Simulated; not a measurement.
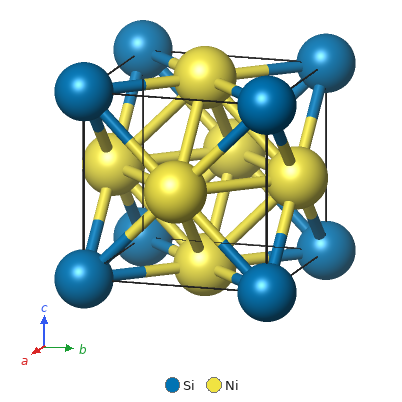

View slightly off an axis, drawn as a ball-and-stick model. The edges of the conventional unit cell are marked.

SiNi$_{3}$, space group Pm-3m (No. 221), a = 3.31 Å, b = 3.31 Å, c = 3.31 Å, α = 90.00°, β = 90.00°, γ = 90.00°.

The calculation used DFT PBEsol, scalar-relativistic, plane waves, PAW, with an energy cutoff of 420 eV, k-point mesh 16×16×16, Gaussian smearing of 0.1 eV, no spin polarisation (a spin-restricted run, not always the ground state).

Is it conducting or gapped at this level?

Answer. No gap: in this calculation bands cross the Fermi level.

State the hydrostatic pressure.

Answer. The computed pressure is 45.8 GPa (compressed: it would expand).

The cell started as a structure as deposited in the Crystallography Open Database. Later steps of the study changed the cell or its atoms. It went into a calculation with the program.

At this level of theory the cell isn't at rest (compressed, at 46 GPa), so its distances can differ from those at equilibrium, the more so the softer the solid.

The PBEsol single point behind this (4 atoms in its input) took 11 s of wall time on one thread of Arm Neoverse V1, with a peak memory of 0.42 GiB. The command was `dft run input.yaml --threads 1 --pin off --max-ram 2560MiB --backend cpu --events-out ev --progress --plain --runs-dir out`. The host was shared, so the time is rough. The program was a development build.
